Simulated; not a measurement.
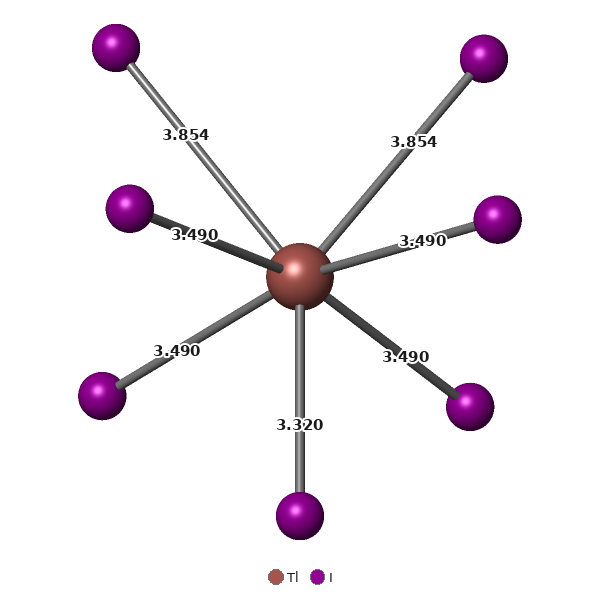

The surroundings of site Tl1 (at 0.500, 0.896, 0.250) in TlI (Cmcm), with bond lengths in Å.

Source of the atomic positions: a calculation's input that goes back to an entry of the Crystallography Open Database (an earlier step may have relaxed or displaced it).

```yaml
crystal:
  lattice:
    - [4.57441, 0.00000, 0.00000]
    - [0.00000, 12.84223, 0.00000]
    - [0.00000, 0.00000, 5.20162]
  atoms:
    - { symbol: Tl, position: [0.50000, 0.89601, 0.25000] }
    - { symbol: Tl, position: [0.00000, 0.60399, 0.75000] }
    - { symbol: I, position: [0.50000, 0.63750, 0.25000] }
    - { symbol: I, position: [0.00000, 0.86250, 0.75000] }
    - { symbol: Tl, position: [0.00000, 0.39601, 0.25000] }
    - { symbol: Tl, position: [0.50000, 0.10399, 0.75000] }
    - { symbol: I, position: [0.00000, 0.13750, 0.25000] }
    - { symbol: I, position: [0.50000, 0.36250, 0.75000] }
```

Bond valence s = exp((R0 − d)/b), R0 fitted to published crystal structures with b = 0.37 Å; R0 in Å: Tl+–I 2.827.

> Calculate the bond-valence sum of Tl1 from the bonds drawn.

1 × 0.264 + 4 × 0.167 + 2 × 0.062 = 1.06 v.u., against a formal valence of 1: a close match.

> And over the whole structure?

| site | x, y, z | formal valence | bond-valence sum | difference |
| --- | --- | --- | --- | --- |
| Tl1 | 0.500, 0.896, 0.250 | +1 | 1.06 | 0.06 |
| I1 | 0.500, 0.638, 0.250 | −1 | 1.06 | 0.06 |

These sums include all anions within 5 Å. The global instability index (root mean square of the differences over all atoms) is 0.06 v.u.: little strain. The cell was not relaxed for this table, and a volume that is off by a few per cent shifts all sums together.

Time and hardware: the HSE06 single point behind this (4 atoms in its input) took 29 s of wall time on 4 threads of Arm Neoverse V1. Command: `dft run input.yaml --threads 4 --pin off --max-ram 3686MiB --backend cpu --events-out ev --progress --plain --runs-dir out`. The host was shared, and the program was a development build.
